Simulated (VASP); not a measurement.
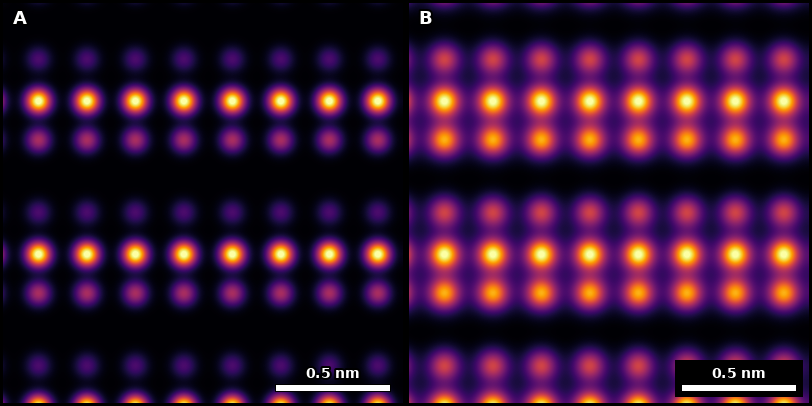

Two simulated images of the same area of BiTeBr (P3m1, No. 156) along [210], with a probe of 0.92 Å. One is incoherent Z contrast (Z^1.8 per atom), the other the projected potential of neutral atoms blurred by the probe (iDPC-like, thin sample). Brightness is counted from the darkest point of the image. Structure: a cell listed in the Materials Project, as set up for an electronic-structure calculation.

Which panel is which, and how can one tell?

A is the Z-contrast image and B the potential image. The columns of 1 Br per repeat reach about 21 % of the brightest peak (1 Bi) in A but about 54 % in B, mainly since the potential grows much more slowly with atomic number.

Time and hardware: the PBE single point behind this (3 atoms in its input) needed 53 s (wall time) on one MPI rank of Intel Xeon 6975P-C (Granite Rapids). The host was shared with other jobs, which can slow a run.
